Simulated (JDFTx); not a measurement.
Run report: GaP, geometry relaxation (part 2 of 2)

GaP (P6₃mc, 4 atoms in the cell); Kohn-Sham DFT of a periodic cell, PBE with D3, PseudoDojo-SR-PBE-0.5-standard, no spin polarisation (JDFTx 1.7.0 (patched build)); cutoff 1088.45 eV, 6×6×3 k-mesh, fermi-dirac of 0.05 eV. The structure derives from a Materials Project entry.

Geometry of the input (Å; fractional positions):
```
3.8417  0.0000  0.0000
-1.9209  3.3270  0.0000
0.0000  0.0000  6.3329
Ga 0.3333  0.6667  0.0001
Ga 0.6667  0.3333  0.5001
P  0.3333  0.6667  0.3739
P  0.6667  0.3333  0.8739
```

### What the program printed, continued
```
Computing DFT-D3 correction:
# coordination-number Ga 4.309 4.309
# coordination-number P 4.248 4.248
# diagonal-C6 Ga 172.32 172.32
# diagonal-C6 P 151.69 151.69
EvdW_6 =   -0.012557
EvdW_8 =   -0.016507
# Lattice vectors:
R =
[      7.28557     -3.64279            0  ]
[  2.05409e-13      6.30949            0  ]
[            0            0       12.016  ]
unit cell volume = 552.354

# Strain tensor in Cartesian coordinates:
[   0.00355066   2.8355e-14            0  ]
[  2.82941e-14   0.00355066            0  ]
[            0            0   0.00404996  ]

# Stress tensor in Cartesian coordinates [Eh/a0^3]:
[ -3.50916e-06            0            0  ]
[            0 -3.50916e-06            0  ]
[            0            0 -6.18572e-06  ]

# Ionic positions in lattice coordinates:
ion Ga   0.333333333333333   0.666666666666667   0.000231629700011 1
ion Ga   0.666666666666667   0.333333333333333   0.500231629700011 1
ion P   0.333333333333333   0.666666666666667   0.373768370299989 1
ion P   0.666666666666667   0.333333333333333   0.873768370299989 1

# Forces in Cartesian coordinates:
force Ga  -0.000000000000000  -0.000000000000000  -0.000142550070007 1
force Ga  -0.000000000000000  -0.000000000000000  -0.000142550070007 1
force P   0.000000000000000  -0.000000000000000   0.000138223778277 1
force P  -0.000000000000000   0.000000000000000   0.000138223778277 1

# Energy components:
   Eewald =      -96.0352422760098108
       EH =       52.5255420492577443
     Eloc =     -133.4200502265826174
      Enl =      -74.3942521985582488
     EvdW =       -0.0290642178062484
      Exc =      -46.0178933697438950
 Exc_core =       19.3368121768717138
       KE =      130.4862453182441300
-------------------------------------
     Etot =     -147.5479027443272457
       TS =        0.0000000024970512
-------------------------------------
        F =     -147.5479027468242919

LatticeMinimize: Iter:   2  F: -147.547902746824292  |grad|_K:  6.050e-04  alpha:  1.000e+00  linmin: -8.460e-01

#--- Lowdin population analysis ---
# oxidation-state Ga +0.131 +0.131
# oxidation-state P -0.085 -0.085

Computing DFT-D3 correction:
# coordination-number Ga 4.305 4.305
# coordination-number P 4.245 4.245
# diagonal-C6 Ga 172.32 172.32
# diagonal-C6 P 151.69 151.69
EvdW_6 =   -0.012535
EvdW_8 =   -0.016474

-------- Electronic minimization -----------
Will mix electronic density at each iteration.
	FillingsUpdate:  mu: +0.303475698  nElectrons: 36.000000
	FillingsUpdate:  mu: +0.302331576  nElectrons: 36.000000
SCF: Cycle:  0   F: -147.547903496398021   dF: -1.221e-05   |Residual|: 5.256e-04   |deigs|: 1.944e-05
	FillingsUpdate:  mu: +0.302367912  nElectrons: 36.000000
SCF: Cycle:  1   F: -147.547903869715640   dF: -3.733e-07   |Residual|: 2.646e-04   |deigs|: 6.587e-05
	FillingsUpdate:  mu: +0.302397717  nElectrons: 36.000000
SCF: Cycle:  2   F: -147.547903962852786   dF: -9.314e-08   |Residual|: 7.203e-05   |deigs|: 5.722e-05
	FillingsUpdate:  mu: +0.302399623  nElectrons: 36.000000
SCF: Cycle:  3   F: -147.547903972599926   dF: -9.747e-09   |Residual|: 3.879e-05   |deigs|: 3.769e-06
	FillingsUpdate:  mu: +0.302402578  nElectrons: 36.000000
SCF: Cycle:  4   F: -147.547903975411089   dF: -2.811e-09   |Residual|: 1.210e-05   |deigs|: 2.702e-06
	FillingsUpdate:  mu: +0.302402991  nElectrons: 36.000000
SCF: Cycle:  5   F: -147.547903976398118   dF: -9.870e-10   |Residual|: 7.231e-06   |deigs|: 1.867e-06
	FillingsUpdate:  mu: +0.302402995  nElectrons: 36.000000
SCF: Cycle:  6   F: -147.547903976782550   dF: -3.844e-10   |Residual|: 2.099e-06   |deigs|: 1.905e-06
SCF: Converged (|Delta E|<1.000000e-09 for 2 iters).

Setting wave functions to eigenvectors of Hamiltonian

Computing DFT-D3 correction:
# coordination-number Ga 4.305 4.305
# coordination-number P 4.245 4.245
# diagonal-C6 Ga 172.32 172.32
# diagonal-C6 P 151.69 151.69
EvdW_6 =   -0.012535
EvdW_8 =   -0.016474
# Lattice vectors:
R =
[      7.28951     -3.64476            0  ]
[  2.37051e-13       6.3129            0  ]
[            0            0      12.0263  ]
unit cell volume = 553.426

# Strain tensor in Cartesian coordinates:
[   0.00409294  3.26271e-14            0  ]
[  3.26525e-14   0.00409294            0  ]
[            0            0   0.00491274  ]

# Stress tensor in Cartesian coordinates [Eh/a0^3]:
[  1.97284e-07            0            0  ]
[            0  1.97284e-07            0  ]
[            0            0  2.85019e-06  ]

# Ionic positions in lattice coordinates:
ion Ga   0.333333333333333   0.666666666666667   0.000081759703814 1
ion Ga   0.666666666666667   0.333333333333333   0.500081759703814 1
ion P   0.333333333333333   0.666666666666667   0.373918240296186 1
ion P   0.666666666666667   0.333333333333333   0.873918240296186 1

# Forces in Cartesian coordinates:
force Ga   0.000000000000000   0.000000000000000   0.000274299434595 1
force Ga   0.000000000000000  -0.000000000000000   0.000274299434595 1
force P   0.000000000000000   0.000000000000000  -0.000258879980852 1
force P  -0.000000000000000   0.000000000000000  -0.000258879980852 1

# Energy components:
   Eewald =      -95.9726099142718567
       EH =       52.5602708769949771
     Eloc =     -133.5145599400089509
      Enl =      -74.3970038796740027
     EvdW =       -0.0290087882909036
      Exc =      -46.0160120340496377
 Exc_core =       19.3368122075773563
       KE =      130.4842074974758077
-------------------------------------
     Etot =     -147.5479039742471912
       TS =        0.0000000025353676
-------------------------------------
        F =     -147.5479039767825498

LatticeMinimize: Iter:   3  F: -147.547903976782550  |grad|_K:  5.673e-04  alpha:  1.000e+00  linmin:  5.368e-01

#--- Lowdin population analysis ---
# oxidation-state Ga +0.131 +0.131
# oxidation-state P -0.085 -0.085

Computing DFT-D3 correction:
# coordination-number Ga 4.305 4.305
# coordination-number P 4.245 4.245
# diagonal-C6 Ga 172.32 172.32
# diagonal-C6 P 151.69 151.69
EvdW_6 =   -0.012536
EvdW_8 =   -0.016478

-------- Electronic minimization -----------
Will mix electronic density at each iteration.
	FillingsUpdate:  mu: +0.302402995  nElectrons: 36.000000
	FillingsUpdate:  mu: +0.302584054  nElectrons: 36.000000
SCF: Cycle:  0   F: -147.547904512388925   dF: -1.283e-06   |Residual|: 2.692e-04   |deigs|: 2.119e-06
	FillingsUpdate:  mu: +0.302571263  nElectrons: 36.000000
SCF: Cycle:  1   F: -147.547904684151234   dF: -1.718e-07   |Residual|: 1.337e-04   |deigs|: 9.139e-06
	FillingsUpdate:  mu: +0.302561354  nElectrons: 36.000000
SCF: Cycle:  2   F: -147.547904727886419   dF: -4.374e-08   |Residual|: 4.695e-05   |deigs|: 7.499e-06
	FillingsUpdate:  mu: +0.302561319  nElectrons: 36.000000
SCF: Cycle:  3   F: -147.547904736379706   dF: -8.493e-09   |Residual|: 1.780e-05   |deigs|: 1.630e-06
	FillingsUpdate:  mu: +0.302560940  nElectrons: 36.000000
SCF: Cycle:  4   F: -147.547904739036738   dF: -2.657e-09   |Residual|: 8.185e-06   |deigs|: 1.329e-06
	FillingsUpdate:  mu: +0.302560827  nElectrons: 36.000000
SCF: Cycle:  5   F: -147.547904739964139   dF: -9.274e-10   |Residual|: 2.235e-06   |deigs|: 1.292e-06
	FillingsUpdate:  mu: +0.302560838  nElectrons: 36.000000
SCF: Cycle:  6   F: -147.547904740351498   dF: -3.874e-10   |Residual|: 1.128e-06   |deigs|: 3.113e-06
SCF: Converged (|Delta E|<1.000000e-09 for 2 iters).

Setting wave functions to eigenvectors of Hamiltonian

Computing DFT-D3 correction:
# coordination-number Ga 4.305 4.305
# coordination-number P 4.245 4.245
# diagonal-C6 Ga 172.32 172.32
# diagonal-C6 P 151.69 151.69
EvdW_6 =   -0.012536
EvdW_8 =   -0.016478
# Lattice vectors:
R =
[      7.28932     -3.64466            0  ]
[  2.35539e-13      6.31274            0  ]
[            0            0      12.0248  ]
unit cell volume = 553.329

# Strain tensor in Cartesian coordinates:
[   0.00406708  3.24611e-14            0  ]
[  3.24443e-14   0.00406708            0  ]
[            0            0   0.00478938  ]

# Stress tensor in Cartesian coordinates [Eh/a0^3]:
[  7.36509e-07            0            0  ]
[            0  7.36509e-07            0  ]
[            0            0  5.18693e-07  ]

# Ionic positions in lattice coordinates:
ion Ga   0.333333333333333   0.666666666666667   0.000189967918417 1
ion Ga   0.666666666666667   0.333333333333333   0.500189967918417 1
ion P   0.333333333333333   0.666666666666667   0.373810032081583 1
ion P   0.666666666666667   0.333333333333333   0.873810032081583 1

# Forces in Cartesian coordinates:
force Ga   0.000000000000000  -0.000000000000000  -0.000028140537582 1
force Ga   0.000000000000000   0.000000000000000  -0.000028140537582 1
force P   0.000000000000000  -0.000000000000000   0.000013450811468 1
force P  -0.000000000000000   0.000000000000000   0.000013450811468 1

# Energy components:
   Eewald =      -95.9786679734205279
       EH =       52.5567318026204262
     Eloc =     -133.5051868014255092
      Enl =      -74.3967744682500154
     EvdW =       -0.0290143869051763
      Exc =      -46.0161634159892188
 Exc_core =       19.3368122083994045
       KE =      130.4843582971623732
-------------------------------------
     Etot =     -147.5479047378082669
       TS =        0.0000000025432196
-------------------------------------
        F =     -147.5479047403514983

LatticeMinimize: Iter:   4  F: -147.547904740351498  |grad|_K:  8.907e-05  alpha:  1.000e+00  linmin:  3.094e-02

#--- Lowdin population analysis ---
# oxidation-state Ga +0.131 +0.131
# oxidation-state P -0.085 -0.085

Computing DFT-D3 correction:
# coordination-number Ga 4.305 4.305
# coordination-number P 4.245 4.245
# diagonal-C6 Ga 172.32 172.32
# diagonal-C6 P 151.69 151.69
EvdW_6 =   -0.012537
EvdW_8 =   -0.016479

-------- Electronic minimization -----------
Will mix electronic density at each iteration.
	FillingsUpdate:  mu: +0.302560838  nElectrons: 36.000000
	FillingsUpdate:  mu: +0.302593771  nElectrons: 36.000000
SCF: Cycle:  0   F: -147.547904756394729   dF: -1.003e-08   |Residual|: 1.301e-05   |deigs|: 1.364e-06
	FillingsUpdate:  mu: +0.302593635  nElectrons: 36.000000
SCF: Cycle:  1   F: -147.547904764864370   dF: -8.470e-09   |Residual|: 1.548e-05   |deigs|: 2.850e-06
	FillingsUpdate:  mu: +0.302593638  nElectrons: 36.000000
SCF: Cycle:  2   F: -147.547904765106551   dF: -2.422e-10   |Residual|: 1.573e-05   |deigs|: 1.330e-06
	FillingsUpdate:  mu: +0.302593627  nElectrons: 36.000000
SCF: Cycle:  3   F: -147.547904765058547   dF: +4.800e-11   |Residual|: 1.790e-05   |deigs|: 7.466e-07
	FillingsUpdate:  mu: +0.302593781  nElectrons: 36.000000
SCF: Cycle:  4   F: -147.547904765352882   dF: -2.943e-10   |Residual|: 1.219e-05   |deigs|: 4.703e-06
	FillingsUpdate:  mu: +0.302593821  nElectrons: 36.000000
SCF: Cycle:  5   F: -147.547904765329434   dF: +2.345e-11   |Residual|: 1.830e-05   |deigs|: 1.991e-06
	FillingsUpdate:  mu: +0.302593811  nElectrons: 36.000000
SCF: Cycle:  6   F: -147.547904765332788   dF: -3.354e-12   |Residual|: 1.653e-05   |deigs|: 4.531e-07
	FillingsUpdate:  mu: +0.302593765  nElectrons: 36.000000
SCF: Cycle:  7   F: -147.547904765347226   dF: -1.444e-11   |Residual|: 1.192e-05   |deigs|: 6.878e-07
SCF: Converged (|Delta E|<1.000000e-09 for 2 iters).

Setting wave functions to eigenvectors of Hamiltonian

Computing DFT-D3 correction:
# coordination-number Ga 4.305 4.305
# coordination-number P 4.245 4.245
# diagonal-C6 Ga 172.32 172.32
# diagonal-C6 P 151.69 151.69
EvdW_6 =   -0.012537
EvdW_8 =   -0.016479
# Lattice vectors:
R =
[      7.28913     -3.64457            0  ]
[   2.3401e-13      6.31257            0  ]
[            0            0      12.0246  ]
unit cell volume = 553.29

# Strain tensor in Cartesian coordinates:
[   0.00404091  3.21791e-14            0  ]
[  3.22337e-14   0.00404091            0  ]
[            0            0   0.00476979  ]

# Stress tensor in Cartesian coordinates [Eh/a0^3]:
[  5.41192e-07            0            0  ]
[            0  5.41192e-07            0  ]
[            0            0  5.46968e-07  ]

# Ionic positions in lattice coordinates:
ion Ga   0.333333333333333   0.666666666666667   0.000182810682264 1
ion Ga   0.666666666666667   0.333333333333333   0.500182810682264 1
ion P   0.333333333333333   0.666666666666667   0.373817189317736 1
ion P   0.666666666666667   0.333333333333333   0.873817189317736 1

# Forces in Cartesian coordinates:
force Ga  -0.000000000000000  -0.000000000000000   0.000025057840496 1
force Ga   0.000000000000000  -0.000000000000000   0.000025057840496 1
force P  -0.000000000000000  -0.000000000000000  -0.000007186724333 1
force P   0.000000000000000   0.000000000000000  -0.000007186724333 1

# Energy components:
   Eewald =      -95.9809279027665667
       EH =       52.5555576660323638
     Eloc =     -133.5018808078501991
      Enl =      -74.3967449339224345
     EvdW =       -0.0290163643645189
      Exc =      -46.0162478858276529
 Exc_core =       19.3368122067757362
       KE =      130.4845432591147869
-------------------------------------
     Etot =     -147.5479047628084572
       TS =        0.0000000025387625
-------------------------------------
        F =     -147.5479047653472264

LatticeMinimize: Iter:   5  F: -147.547904765347226  |grad|_K:  7.137e-05  alpha:  1.000e+00  linmin: -1.727e-01
LatticeMinimize: Converged (|Delta F|<1.000000e-06 for 2 iters).

#--- Lowdin population analysis ---
# oxidation-state Ga +0.131 +0.131
# oxidation-state P -0.085 -0.085

Dumping 'run.eigStats' ...
	eMin: -0.264925 at state 6 ( [ +0.000000 +0.500000 +0.000000 ] spin 0 )
	HOMO: +0.277598 at state 0 ( [ +0.000000 +0.000000 +0.000000 ] spin 0 )
	mu  : +0.302594
	LUMO: +0.326745 at state 0 ( [ +0.000000 +0.000000 +0.000000 ] spin 0 )
	eMax: +0.580602 at state 7 ( [ +0.000000 +0.500000 +0.333333 ] spin 0 )
	HOMO-LUMO gap: +0.049147
	Optical gap  : +0.049147 at state 0 ( [ +0.000000 +0.000000 +0.000000 ] spin 0 )
Done!
```

### Trajectory as extended XYZ (Å, eV, eV/Å), 6 frames, from step=0 to step=5
```
4
Lattice="3.8417 0.0000 0.0000 -1.9209 3.3270 0.0000 0.0000 0.0000 6.3329" Properties=species:S:1:pos:R:3:forces:R:3 step=0 energy=-4014.97960
Ga    0.0000    2.2180    0.0003    0.0000   0.0000   0.0154
Ga    1.9209    1.1090    3.1668    0.0000   0.0000   0.0154
P     0.0000    2.2180    2.3682    0.0000   0.0000  -0.0155
P     1.9209    1.1090    5.5346    0.0000   0.0000  -0.0155
4
Lattice="3.8450 0.0000 0.0000 -1.9225 3.3299 0.0000 0.0000 0.0000 6.3389" Properties=species:S:1:pos:R:3:forces:R:3 step=1 energy=-4014.98091
Ga    0.0000    2.2199    0.0008    0.0000   0.0000   0.0064
Ga    1.9225    1.1100    3.1703    0.0000   0.0000   0.0064
P     0.0000    2.2199    2.3699    0.0000   0.0000  -0.0055
P     1.9225    1.1100    5.5394    0.0000   0.0000  -0.0055
4
Lattice="3.8554 0.0000 0.0000 -1.9277 3.3388 0.0000 0.0000 0.0000 6.3586" Properties=species:S:1:pos:R:3:forces:R:3 step=2 energy=-4014.98297
Ga    0.0000    2.2259    0.0015    0.0000   0.0000  -0.0073
Ga    1.9277    1.1129    3.1808    0.0000   0.0000  -0.0073
P     0.0000    2.2259    2.3766    0.0000   0.0000   0.0071
P     1.9277    1.1129    5.5559    0.0000   0.0000   0.0071
4
Lattice="3.8574 0.0000 0.0000 -1.9287 3.3406 0.0000 0.0000 0.0000 6.3640" Properties=species:S:1:pos:R:3:forces:R:3 step=3 energy=-4014.98300
Ga    0.0000    2.2271    0.0005    0.0000   0.0000   0.0141
Ga    1.9287    1.1135    3.1825    0.0000   0.0000   0.0141
P     0.0000    2.2271    2.3796    0.0000   0.0000  -0.0133
P     1.9287    1.1135    5.5617    0.0000   0.0000  -0.0133
4
Lattice="3.8573 0.0000 0.0000 -1.9287 3.3406 0.0000 0.0000 0.0000 6.3633" Properties=species:S:1:pos:R:3:forces:R:3 step=4 energy=-4014.98303
Ga    0.0000    2.2270    0.0012    0.0000   0.0000  -0.0014
Ga    1.9287    1.1135    3.1828    0.0000   0.0000  -0.0014
P     0.0000    2.2270    2.3786    0.0000   0.0000   0.0007
P     1.9287    1.1135    5.5603    0.0000   0.0000   0.0007
4
Lattice="3.8572 0.0000 0.0000 -1.9286 3.3405 0.0000 0.0000 0.0000 6.3631" Properties=species:S:1:pos:R:3:forces:R:3 step=5 energy=-4014.98303
Ga    0.0000    2.2270    0.0012    0.0000   0.0000   0.0013
Ga    1.9286    1.1135    3.1827    0.0000   0.0000   0.0013
P     0.0000    2.2270    2.3787    0.0000   0.0000  -0.0004
P     1.9286    1.1135    5.5602    0.0000   0.0000  -0.0004
```

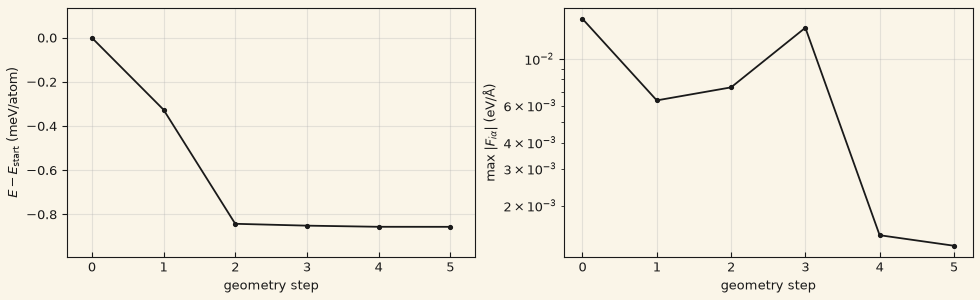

Fig. 1: Progress of the relaxation, step by step (steps are counted from 0). Over 5 geometry steps the energy falls by 0.9 meV per atom. The largest force component goes from 0.016 to 0.0013 eV/Å. The atoms keep their places relative to the cell (all moves are under 0.005 Å). Cell: a = b 3.842 → 3.857 Å (+0.4 %), c 6.333 → 6.363 Å (+0.5 %). Volume +1.3 %. Among the contacts that change: Ga1–P4 2.357 → 2.368 Å, Ga1–P3 2.368 → 2.377 Å. The space group stays P6_3mc (No. 186). (Atoms are counted from 1 in the order of the input.)

### Results in brief

- outcome: converged
- space group (tolerance 0.01 Å): P6₃mc (186)
- electrons treated: 36
- free energy: −4014.9830 eV
- gap on the k-point mesh: 1.34 eV
- pressure: −0.02 GPa
- final volume: 81.99 Å³
- largest force (length of the vector) at the end: 0.001 eV/Å
- final cell: a = 3.857 Å, b = 3.857 Å, c = 6.363 Å, α = 90.00°, β = 90.00°, γ = 120.00°
- hardware: 1 thread of Intel Xeon (Sapphire Rapids), 16 GiB of memory available, shared host
